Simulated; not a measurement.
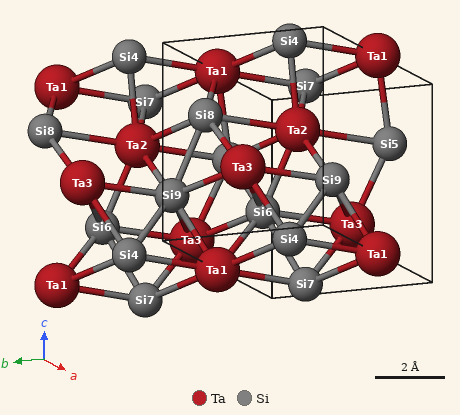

This is solid TaSi₂ (set up in P6_422). A ball-and-stick model of the cell of the calculation, repeated 1 × 2 × 1 with one cell outlined, seen from a free direction.

The calculation used an electronic-structure code, DFT r2SCAN, scalar-relativistic, plane waves, PAW. (plane-wave cutoff 500 eV; k-point mesh 12 × 12 × 6; occupations gaussian; no spin polarisation) Smearing widths differ between the runs.

Change: Every tantalum atom is replaced by tungsten, which gives Si$_{2}$W. Cell and atoms are relaxed again (to zero pressure within 0.1 GPa, forces under 0.01 eV/Å).

Q: What does the calculation give for the changed structure?

A: The volume per atom goes from 14.41 to 13.34 Å³. The drawn cell changes as follows: a = b 4.780 → 4.580 Å (−4.2 %), c 6.555 → 6.609 Å (+0.8 %); the volume changes by −7.4 %. The space group stays P6_422 (No. 181).

Drawn alike, the variant:

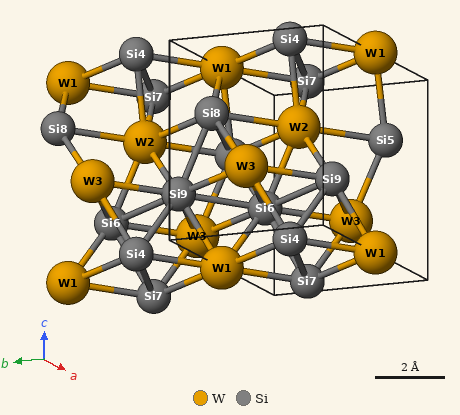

Cost: of two of the runs behind this (r2SCAN cell relaxation; inputs of 9 atoms), the shorter took 9.1 min of wall time and the longer 12 min, on 2 threads of AMD EPYC (Zen 3). The hosts were shared, and the program was a development build.
